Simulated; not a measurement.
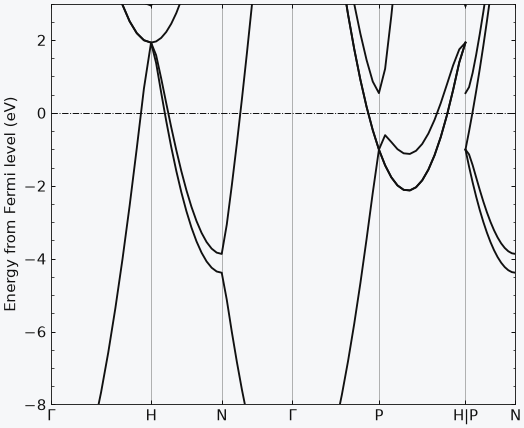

Band structure. Energies are counted from the Fermi level.

> Which system does the plot belong to?
A. bcc Al, space group Im-3m (No. 229), 1 atom in the primitive cell (cubic a = 3.182 Å); PBE
B. rocksalt YN, space group Fm-3m, 2 atoms in the primitive cell (cubic a = 4.877 Å); r2SCAN+SOC
C. CdI2-type CaSi₂, space group P-3m1 (No. 164), 3 atoms in the cell (a = 3.850 Å, c = 5.200 Å (hexagonal axes)); r2SCAN

A. A metal: 3 bands cross the Fermi level along this path. A body-centred cubic lattice: the path Γ–H–N–Γ–P–H|P–N runs through the special points of its Brillouin zone.

Method: PBE, built-in PAW, no spin polarisation, no spin-orbit coupling, 12×12×12 k mesh, 420 eV cutoff, Fermi-Dirac smearing of 0.05 eV.

The cell is at 4 GPa in this functional. This isn't the form of Al at room conditions, which is fcc.

Cost: 3 timed runs behind this took 0.49 to 15 s of wall time each, on 2 threads of Arm Neoverse V2 or Intel Xeon Platinum 8488C (Sapphire Rapids). The hosts were shared with other jobs. The program was a development build.
